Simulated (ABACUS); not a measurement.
**Run report: GaN, geometry relaxation (part 1 of 4)**

System: GaN (4 atoms in the cell).
Method: Kohn-Sham DFT of a periodic cell, LDA-PW92, GBRV ultrasoft 1.5 LDA, no spin polarisation (ABACUS 3.10.1).

The structure derives from an entry of the Crystallography Open Database.

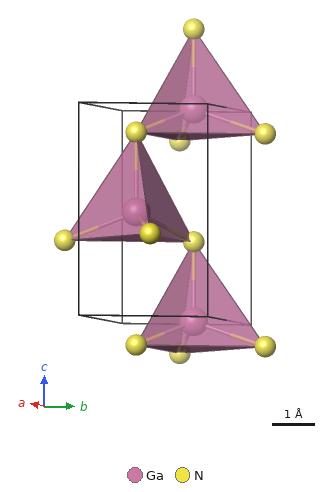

Fig. 1: The input geometry (polyhedral view of the cell of the calculation, seen at an oblique angle; polyhedra are completed across the faces of the cell).

Summary

| quantity | value |
| --- | --- |
| outcome | converged |
| space group (tolerance 0.01 Å) | P6₃mc (186) |
| electrons treated | 48 |
| free energy | −11843.1854 eV |
| Fermi energy | 12.201 eV |
| gap on the k-point mesh | 2.14 eV |
| pressure | −0.03 GPa |
| final volume | 44.17 Å³ |
| largest force (length of the vector) at the end | 0.016 eV/Å |
| final cell | a = 3.151 Å, b = 3.151 Å, c = 5.138 Å, α = 90.00°, β = 90.00°, γ = 120.00° |
| hardware | 4 threads of Intel Xeon (Sapphire Rapids), 16 GiB of memory available, shared host |

Input
```
INPUT_PARAMETERS
suffix              GaN
calculation         cell-relax
basis_type          pw
pseudo_dir          ./
latname             hexagonal
symmetry            1
dft_functional      LDA_X+LDA_C_PW
ecutwfc             40
pseudo_rcut         10
nspin               1
nbands              29
ks_solver           dav
smearing_method     fd
smearing_sigma      0.00367493
scf_thr             1e-08
scf_nmax            100
mixing_type         broyden
mixing_beta         0.7
cal_force           1
cal_stress          1
ecutrho             320
relax_nmax          60
force_thr_ev        0.02
relax_method        cg
out_stru            1
stress_thr          0.5
kpar                4
```

File STRU
```
ATOMIC_SPECIES
Ga 69.7230 ga_lda_v1.4.uspp.F.UPF
N 14.0070 n_lda_v1.2.uspp.F.UPF

LATTICE_CONSTANT
6.0093290763

LATTICE_PARAMETERS
1.6245283019

ATOMIC_POSITIONS
Direct

Ga
0.0
2
0.6666666667 0.3333333333 0.5000000000 1 1 1
0.3333333333 0.6666666667 0.0000000000 1 1 1

N
0.0
2
0.6666666667 0.3333333333 0.8750000000 1 1 1
0.3333333333 0.6666666667 0.3750000000 1 1 1
```

File KPT
```
K_POINTS
0
Gamma
8 8 4 0 0 0
```

Launched with:
```bash
OMP_NUM_THREADS=1 mpirun -np 4 abacus > log
```

Log
```
ABACUS v3.10.1

               Atomic-orbital Based Ab-initio Computation at UStc

 ------------------------------------------------------------------------------------

 READING GENERAL INFORMATION
                           global_out_dir = OUT.GaN/
                           global_in_card = INPUT
                               pseudo_dir = ./
                              orbital_dir =
                                    DSIZE = 4
                                    GSIZE = 1

 READING UNITCELL INFORMATION
                                    ntype = 2
                  lattice constant (Bohr) = 6.00933
              lattice constant (Angstrom) = 3.18

 READING ATOM TYPE 1
                               atom label = Ga
                      L=0, number of zeta = 1
                      L=1, number of zeta = 1
                      L=2, number of zeta = 1
             number of atom for this type = 2

 READING ATOM TYPE 2
                               atom label = N
                      L=0, number of zeta = 1
                      L=1, number of zeta = 1
                      L=2, number of zeta = 1
             number of atom for this type = 2

                        TOTAL ATOM NUMBER = 4
DIRECT COORDINATES
    atom                   x                   y                   z     mag                  vx                  vy                  vz
taud_Ga1            0.6666666667        0.3333333333        0.5000000000  0.0000        0.0000000000        0.0000000000        0.0000000000
taud_Ga2            0.3333333333        0.6666666667        0.0000000000  0.0000        0.0000000000        0.0000000000        0.0000000000
taud_N1            0.6666666667        0.3333333333        0.8750000000  0.0000        0.0000000000        0.0000000000        0.0000000000
taud_N2            0.3333333333        0.6666666667        0.3750000000  0.0000        0.0000000000        0.0000000000        0.0000000000

                          Volume (Bohr^3) = 305.306
                             Volume (A^3) = 45.2417

 Lattice vectors: (Cartesian coordinate: in unit of a_0)
                   +1                  +0                  +0
                 -0.5           +0.866025                  +0
                   +0                  +0            +1.62453
 Reciprocal vectors: (Cartesian coordinate: in unit of 2 pi/a_0)
                   +1            +0.57735                  -0
                   -0             +1.1547                  -0
                   +0                  -0           +0.615563
 The esolver type has been set to : ksdft_pw

                PAO radial cut off (Bohr) = 10

 Read in pseudopotential file is ga_lda_v1.4.uspp.F.UPF
                     pseudopotential type = US
          exchange-correlation functional = PZ
                 nonlocal core correction = 1
                        valence electrons = 19
                                     lmax = 2
                           number of zeta = 4
                     number of projectors = 6
                           L of projector = 0
                           L of projector = 0
                           L of projector = 1
                           L of projector = 1
                           L of projector = 2
                           L of projector = 2
 XC functional updated to : LDA_X+LDA_C_PW
          exchange-correlation functional = LDA_X+LDA_C_PW
                PAO radial cut off (Bohr) = 10

 Read in pseudopotential file is n_lda_v1.2.uspp.F.UPF
                     pseudopotential type = US
          exchange-correlation functional = PZ
                 nonlocal core correction = 1
                        valence electrons = 5
                                     lmax = 1
                           number of zeta = 2
                     number of projectors = 4
                           L of projector = 0
                           L of projector = 0
                           L of projector = 1
                           L of projector = 1
 XC functional updated to : LDA_X+LDA_C_PW
          exchange-correlation functional = LDA_X+LDA_C_PW
     initial pseudo atomic orbital number = 32

 SETUP THE ELECTRONS NUMBER
            electron number of element Ga = 19
      total electron number of element Ga = 38
             electron number of element N = 5
       total electron number of element N = 10
            AUTOSET number of electrons:  = 48
                           occupied bands = 24
                                   NBANDS = 29
                                   NLOCAL = 36

%%%%%%%%%%%%%%%%%%%%%%%%%%%%%%%%%%%%%%%%%%%%%%%%%%%%%%%%%%%%%%%%%%%%%%%%%%%%%%%%%%%%%%%%%%%%%%%%%%%%%%%%%%
 Warning: the number of valence electrons in pseudopotential > 3 for Ga: [Ar] 3d10 4s2 4p1
 Pseudopotentials with additional electrons can yield (more) accurate outcomes, but may be less efficient.
 If you're confident that your chosen pseudopotential is appropriate, you can safely ignore this warning.
%%%%%%%%%%%%%%%%%%%%%%%%%%%%%%%%%%%%%%%%%%%%%%%%%%%%%%%%%%%%%%%%%%%%%%%%%%%%%%%%%%%%%%%%%%%%%%%%%%%%%%%%%%

 SETUP THE PLANE WAVE BASIS
 energy cutoff for charge/potential (unit:Ry) = 160
            fft grid for charge/potential = [ 25, 25, 40 ]
                        fft grid division = [ 1, 1, 1 ]
        big fft grid for charge/potential = [ 36, 36, 60 ]
                                     nbxx = 77760
                                     nrxx = 25000

 SETUP PLANE WAVES FOR CHARGE/POTENTIAL
                    number of plane waves = 10407
                         number of sticks = 397

 PARALLEL PW FOR CHARGE/POTENTIAL
     PROC   COLUMNS(POT)             PW
        1            397          10407
 --------------- sum -------------------
        1            397          10407
                            number of |g| = 567
                                  max |g| = 146.336
                                  min |g| = 0

 energy cutoff for dense charge/potential (unit:Ry) = 320
      fft grid for dense charge/potential = [ 36, 36, 60 ]
                                     nrxx = 77760

 SETUP PLANE WAVES FOR dense CHARGE/POTENTIAL
                    number of plane waves = 29467
                         number of sticks = 805

 PARALLEL PW FOR dense CHARGE/POTENTIAL
     PROC   COLUMNS(POT)             PW
        1            805          29467
 --------------- sum -------------------
        1            805          29467
                            number of |g| = 1426
                                  max |g| = 292.379
                                  min |g| = 0

----------- Double Check Mixing Parameters Begin ------------
mixing_type: broyden
mixing_beta: 0.7
mixing_gg0: 1
mixing_gg0_min: 0.1
mixing_ndim: 8
----------- Double Check Mixing Parameters End ------------

 LATTICE VECTORS: (CARTESIAN COORDINATE: IN UNIT OF A0)
                   +1                  +0                  +0
                 -0.5           +0.866025                  +0
                   +0                  +0            +1.62453
                       right hand lattice = 1
                                   NORM_A = 1
                                   NORM_B = 1
                                   NORM_C = 1.62453
                           ALPHA (DEGREE) = 90
                           BETA  (DEGREE) = 90
                           GAMMA (DEGREE) = 120

 The lattice vectors have been changed (STRU_SIMPLE.cif)

(for optimal symmetric configuration:)
                             BRAVAIS TYPE = 4
                     BRAVAIS LATTICE NAME = 04. Hexagonal cell
                                    ibrav = 4
                                    IBRAV = 4
                                  BRAVAIS = HEXAGONAL CELL
                       LATTICE CONSTANT A = 1
                                C/A RATIO = 1.62453
Original cell was already a primitive cell.
                        ROTATION MATRICES = 24
              PURE POINT GROUP OPERATIONS = 6
                   SPACE GROUP OPERATIONS = 12
                                       C2 = 0
                                       C3 = 2
                                       C4 = 0
                                       C6 = 0
                                       S1 = 3
                                       S3 = 0
                                       S4 = 0
                                       S6 = 0
                              POINT GROUP = C_3v
                                       C2 = 1
                                       C3 = 2
                                       C4 = 0
                                       C6 = 2
                                       S1 = 6
                                       S3 = 0
                                       S4 = 0
                                       S6 = 0
               POINT GROUP IN SPACE GROUP = C_6v

 SETUP K-POINTS
                                    nspin = 1
                   Input type of k points = Monkhorst-Pack(Gamma)
                                   nkstot = 256
                       right hand lattice = 1
(for reciprocal lattice: )
                             BRAVAIS TYPE = 4
                     BRAVAIS LATTICE NAME = 04. Hexagonal cell
                                    ibrav = 4
                       right hand lattice = 1
(for k-lattice: )
                             BRAVAIS TYPE = 4
                     BRAVAIS LATTICE NAME = 04. Hexagonal cell
                                    ibrav = 4
                       right hand lattice = 1
                        ROTATION MATRICES = 24
                               nkstot_ibz = 30
K-POINTS REDUCTION ACCORDING TO SYMMETRY
     IBZ    DIRECT_X    DIRECT_Y    DIRECT_Z  WEIGHT  ibz2bz
       1  0.00000000  0.00000000  0.00000000  0.0039       0
       2 -0.12500000  0.12500000  0.00000000  0.0234       1
       3 -0.25000000  0.25000000  0.00000000  0.0234       2
       4 -0.37500000  0.37500000  0.00000000  0.0234       3
       5  0.50000000  0.50000000  0.00000000  0.0117       4
       6 -0.12500000  0.25000000  0.00000000  0.0234       9
       7 -0.25000000  0.37500000  0.00000000  0.0469      10
       8  0.50000000  0.37500000  0.00000000  0.0469      11
       9  0.50000000  0.25000000  0.00000000  0.0234      18
      10  0.37500000  0.37500000  0.00000000  0.0234      19
      11  0.00000000  0.00000000  0.25000000  0.0078      64
      12 -0.12500000  0.12500000  0.25000000  0.0469      65
      13 -0.25000000  0.25000000  0.25000000  0.0469      66
      14 -0.37500000  0.37500000  0.25000000  0.0469      67
      15  0.50000000  0.50000000  0.25000000  0.0234      68
      16 -0.12500000  0.25000000  0.25000000  0.0469      73
      17 -0.25000000  0.37500000  0.25000000  0.0938      74
      18  0.50000000  0.37500000  0.25000000  0.0938      75
      19  0.50000000  0.25000000  0.25000000  0.0469      82
      20  0.37500000  0.37500000  0.25000000  0.0469      83
      21  0.00000000  0.00000000  0.50000000  0.0039     128
      22 -0.12500000  0.12500000  0.50000000  0.0234     129
      23 -0.25000000  0.25000000  0.50000000  0.0234     130
      24 -0.37500000  0.37500000  0.50000000  0.0234     131
      25  0.50000000  0.50000000  0.50000000  0.0117     132
      26 -0.12500000  0.25000000  0.50000000  0.0234     137
      27 -0.25000000  0.37500000  0.50000000  0.0469     138
      28  0.50000000  0.37500000  0.50000000  0.0469     139
      29  0.50000000  0.25000000  0.50000000  0.0234     146
      30  0.37500000  0.37500000  0.50000000  0.0234     147

                               nkstot now = 30
[... K-POINTS DIRECT COORDINATES: 30 rows ...]

           k-point number in this process = 8
       minimum distributed K point number = 7
[... stars of the k points ...]

[... K-POINTS CARTESIAN COORDINATES: 8 rows ...]

[... K-POINTS DIRECT COORDINATES: 8 rows ...]

 SETUP PLANE WAVES FOR WAVE FUNCTIONS
     energy cutoff for wavefunc (unit:Ry) = 40
              fft grid for wave functions = [ 25, 25, 40 ]
                    number of plane waves = 2045
                         number of sticks = 139

 PARALLEL PW FOR WAVE FUNCTIONS
     PROC   COLUMNS(POT)             PW
        1            139           2045
 --------------- sum -------------------
        1            139           2045

 SETUP NONLOCAL PSEUDOPOTENTIALS IN PLANE WAVE BASIS
 Ga non-local projectors:
 projector 1 L=0
 projector 2 L=0
 projector 3 L=1
 projector 4 L=1
 projector 5 L=2
 projector 6 L=2
 N non-local projectors:
 projector 1 L=0
 projector 2 L=0
 projector 3 L=1
 projector 4 L=1
      TOTAL NUMBER OF NONLOCAL PROJECTORS = 52

 Init Non-Local PseudoPotential table :
 Init Non-Local-Pseudopotential done.

                                     npwx = 1311

 Make real space PAO into reciprocal space.
       max mesh points in Pseudopotential = 693
     dq(describe PAO in reciprocal space) = 0.01
                                    max q = 1272

 number of pseudo atomic orbitals for Ga is 4
WARNING: norm of atomic wavefunction # 4 of atomic type Ga is 0.999973, renormalized

 number of pseudo atomic orbitals for N is 2
WARNING: norm of atomic wavefunction # 2 of atomic type N is 0.999999, renormalized

 -------------------------------------------
 STEP OF RELAXATION : 1
 -------------------------------------------
                                 init_chg = atomic

 PW ALGORITHM --------------- ION=   1  ELEC=   1--------------------------------

 Density error is 11.4519377389
                          Error Threshold = 0.01
----------------------------------------------------------
     Energy           Rydberg                 eV
----------------------------------------------------------
 E_KohnSham     -863.7423391443      -11751.8174162105
 E_Harris       -974.6254412267      -13260.4594164466
 E_Fermi        0.9671393459         13.1586058642
----------------------------------------------------------

 PW ALGORITHM --------------- ION=   1  ELEC=   2--------------------------------

 Density error is 8.70076701759
                          Error Threshold = 0.01
----------------------------------------------------------
     Energy           Rydberg                 eV
----------------------------------------------------------
 E_KohnSham     -869.3092286542      -11827.5588336826
 E_Harris       -796.8792222120      -10842.0980398918
 E_Fermi        0.9939575088         13.5234856895
----------------------------------------------------------

 PW ALGORITHM --------------- ION=   1  ELEC=   3--------------------------------

 Density error is 0.448329532748
                          Error Threshold = 0.01
----------------------------------------------------------
     Energy           Rydberg                 eV
----------------------------------------------------------
 E_KohnSham     -870.4667775764      -11843.3080947380
 E_Harris       -850.4065350235      -11570.3744927560
 E_Fermi        0.8249788640         11.2244132794
----------------------------------------------------------

 PW ALGORITHM --------------- ION=   1  ELEC=   4--------------------------------

 Density error is 0.122363212462
                          Error Threshold = 0.000934019859892
----------------------------------------------------------
     Energy           Rydberg                 eV
----------------------------------------------------------
 E_KohnSham     -870.4269017865      -11842.7655567826
 E_Harris       -859.7048345045      -11696.8843474079
 E_Fermi        0.8511582037         11.5806014699
----------------------------------------------------------

 PW ALGORITHM --------------- ION=   1  ELEC=   5--------------------------------

 Density error is 0.000592121275812
                          Error Threshold = 0.000254923359296
----------------------------------------------------------
     Energy           Rydberg                 eV
----------------------------------------------------------
 E_KohnSham     -870.4561690524      -11843.1637583637
 E_Harris       -871.0155579625      -11850.7746349388
 E_Fermi        0.8586221237         11.6821533118
----------------------------------------------------------

 PW ALGORITHM --------------- ION=   1  ELEC=   6--------------------------------

 Density error is 0.000194349297936
                          Error Threshold = 1.23358599127e-06
----------------------------------------------------------
     Energy           Rydberg                 eV
----------------------------------------------------------
 E_KohnSham     -870.4564357227      -11843.1673865994
 E_Harris       -870.0523277480      -11837.6692155364
 E_Fermi        0.8554815667         11.6394238407
----------------------------------------------------------
```
